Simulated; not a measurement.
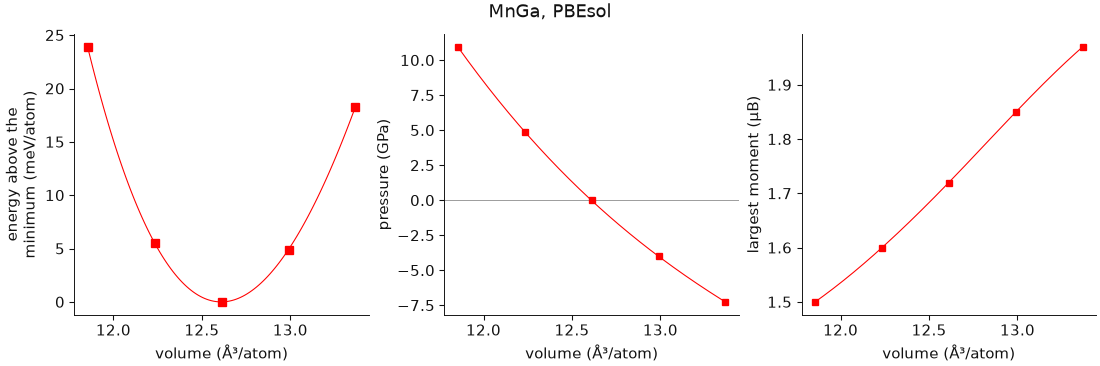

The figure shows the energy above the minimum, pressure and largest moment against volume for MnGa, space group P-6m2 (No. 187).

Starting cell:
```
Mn Ga
1.0
     2.68874    0.00000    0.00000
    -1.34437    2.32851    0.00000
     0.00000    0.00000    4.02869
Mn Ga
1 1
Direct
  0.00000 0.00000 0.00000
  0.33333 0.66667 0.50000
```

Computed with an electronic-structure code: third-order Birch-Murnaghan fit to density functional energies at scaled volumes of the given relaxed cell, shape and atoms relaxed at each volume (as far as symmetry leaves them free); energies count from the fitted minimum; plane waves with PAW datasets, Γ-centred k mesh. Level: PBEsol, collinear spin. The state reached is ferromagnetic.

```
       setting     value
   wave cutoff    420 eV
        k mesh  18×18×10
   occupations  Gaussian
smearing width    0.1 eV
```

> Give the fitted equation-of-state parameters.

A third-order Birch–Murnaghan fit gives V0 = 12.61 Å³/atom, B0 = 147 GPa and B′ = 5.9.

> What does the pressure do across the range?

It falls from 10.95 GPa at volume 11.855 Å³/atom to −7.26 GPa at 13.368 Å³/atom, and changes sign near 12.61 Å³/atom.

> Read off the course of the largest moment.

It rises from 1.50 μB at volume 11.855 Å³/atom to 1.97 μB at 13.368 Å³/atom.

> Is there a gap?

No, the levels on the k mesh show a metal at every point.

Wall-clock times with 2 atoms in the input, where recorded: PBEsol fixed-volume relaxation (4 runs), 68 to 98 s each; PBEsol cell relaxation, 2.3 min. They ran on one thread of Arm Neoverse V2. Launch command: `dft run input.yaml --threads 1 --pin off --max-ram 2560MiB --backend cpu --events-out ev --progress --plain --runs-dir out`. This isn't a like-for-like benchmark. The hosts were shared, so the times are rough. The program was a development build.
